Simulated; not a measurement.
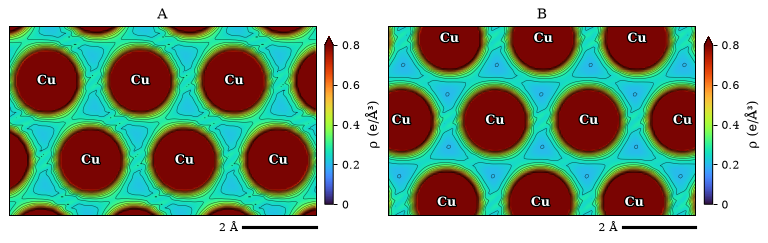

Cu. The valence electron density of two cells that differ in size and shape, on the (100) plane of each (indices in the axes of the calculation cell), at one length scale and on one colour scale: B has 12.5 Å³ an atom and A 11.8.

Level of theory: DFT, PBE, PAW with the program's default frozen-core files, scalar-relativistic.

In a PAW calculation such maps are meaningful between the atoms, not at the nuclei.

### What changes from the larger cell to the smaller?

From the larger cell to the smaller, the shortest Cu–Cu contact goes from 2.59 to 2.52 Å, and the density at its midpoint from 0.25 to 0.28 e/Å³; the pressure goes from −6 to 2.2 GPa.

Of two timed runs behind this, the shorter took 7.5 s of wall time and the longer 9.5 s, on one thread of Intel Xeon Platinum 8488C (Sapphire Rapids). The hosts were shared with other jobs. The program was a development build.
